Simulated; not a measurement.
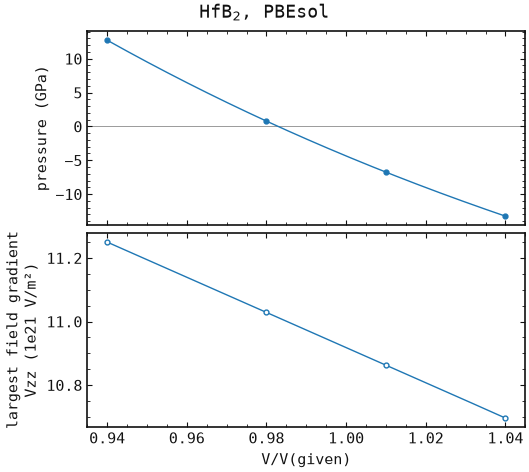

Plotted: pressure and largest field gradient Vzz against V/V(given) for HfB₂, space group P6/mmm (No. 191).

Cell as given: a = 3.140 Å, b = 3.140 Å, c = 3.480 Å, α = 90.00°, β = 90.00°, γ = 120.00°; 3 atoms.

Calculation: periodic Kohn-Sham DFT of a crystal at fixed atoms, scaled to the stated factor times the given cell; pressure positive in compression. Level: PBEsol.

method frozen-core PAW; relativity scalar; k mesh 15×15×12; occupations Fermi–Dirac; smearing width 0.03 eV; wave cutoff 420 eV; PAW set soft_2.

V(given) is 9.90 Å³/atom.

The numbers behind the figure:

```csv
V/V(given),pressure (GPa),largest field gradient Vzz (1e21 V/m²)
0.94,12.7,11.250
0.98,0.8,11.029
1.01,-6.8,10.863
1.04,-13.3,10.696
```

Keep in mind: PAW files made with PBE; field gradient without spin-orbit coupling on heavy atoms; no gap: field gradients move with the k mesh; no spin-orbit coupling on heavy atoms; the atomic fractions, and in a volume scan the shape, are frozen while scaling, which makes layered, chain and framework solids too stiff.

Time and hardware: 4 timed runs behind this (inputs of 3 atoms) took 7.2 to 9.9 s of wall time each, on one thread of Arm Neoverse V1. Launch command: `dft run input.yaml --threads 1 --pin off --max-ram 4096MiB --backend cpu --events-out ev --progress --plain --runs-dir out`. The hosts were shared, so the times are rough. The program was a development build.
